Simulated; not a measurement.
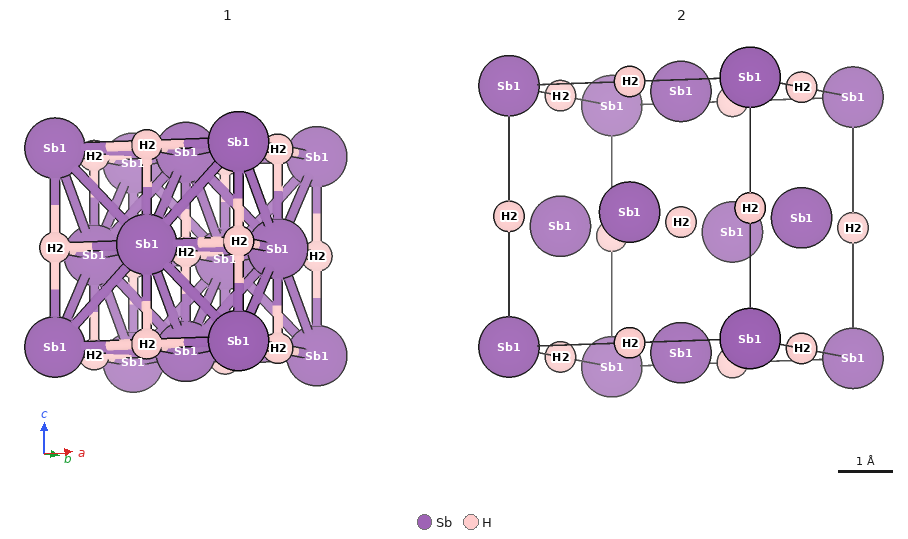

Two geometries of a crystal of SbH (a generated structure, set up in Fm-3m) (coarse preliminary run), drawn at one scale. One is the start of a relaxation, the other its converged end. The picture is a ball-and-stick view of the conventional cell (4 times the calculation's cell), seen from a free direction. Lengths and directions refer to the drawn axes.

Computed with an electronic-structure code, DFT PBE, scalar-relativistic, plane waves, PAW. Settings: plane-wave cutoff 420 eV; k-point mesh 10 × 10 × 10; occupations gaussian; smearing width 0.1 eV; no spin polarisation; cell and atoms relaxed; force threshold 0.05 eV/Å; at most 60 steps.

**Which of the two is the end point?**

Structure 2 is the relaxed one. Case: V → Sb on all its sites, cell and atoms relaxed. The energy falls by 3853 meV per atom in 8 accepted moves (10 points after the start). All forces vanish by symmetry, so only the cell relaxes. Pressure: 308.77 GPa at the start and −0.34 GPa at the end. The SCF was repeated twice at an unchanged geometry on a basis and grid sized afresh for the cell, which shifted the energy by 172 meV per atom at most. No atom moves by more than 0.005 Å relative to the cell. The drawn cell changes as follows: a = b = c 3.754 → 4.932 Å (+31.4 %); the volume changes by +126.8 %. Some distances before and after: Sb1–Sb1 2.654 → 3.487 Å, Sb1–H2 1.877 → 2.466 Å. Near contacts open: Sb1–H2 (1.88 → 2.47 Å), Sb1–Sb1 (2.65 → 3.49 Å). The space group stays Fm-3m (No. 225). The run took roughly 8 core-seconds on a shared host.
